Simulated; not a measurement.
System: Sr.

```
CELL_PARAMETERS angstrom
4.31000 0.00000 0.00000
-2.15500 3.73257 0.00000
0.00000 0.00000 7.05000
ATOMIC_POSITIONS crystal
Sr 0.33333 0.66667 0.25000
Sr 0.66667 0.33333 0.75000
```

Space group P6₃/mmc.

These are results of an electronic-structure code, DFT PBEsol, scalar-relativistic, plane waves, PAW, not measurements.

Predict the valence pseudo-density and electron localisation function between the atoms.

Answer. Sr–Sr (4.31 Å): the density is about 0.04 e/Å³ at the midpoint; the ELF is about 0.30 at the midpoint; no shared electron pair shows on this line.

Does the calculation give a band gap?

Answer. It has no gap at the Fermi level at this level of theory.

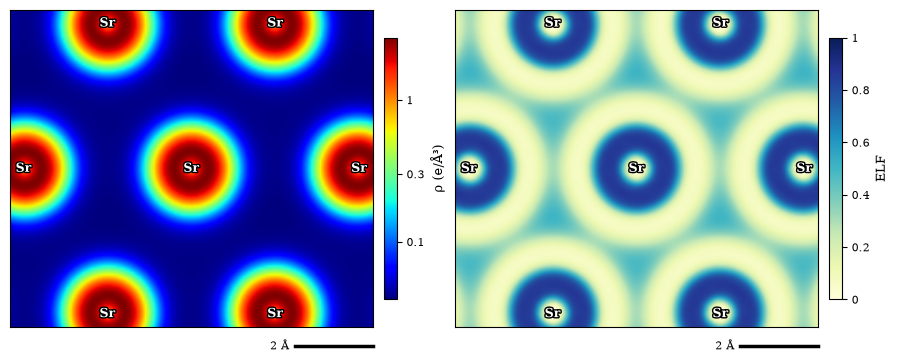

Computed valence pseudo-density and electron localisation function on the (001) plane of the conventional cell, in this order. 

In a PAW calculation such maps are meaningful between the atoms, not at the nuclei.

A run of the PBEsol single point behind this (2 atoms in its input) took 11 s (wall time) on one thread of Arm Neoverse V1, with a peak memory of 0.4 GiB. The host was shared with other jobs. The program was a development build.
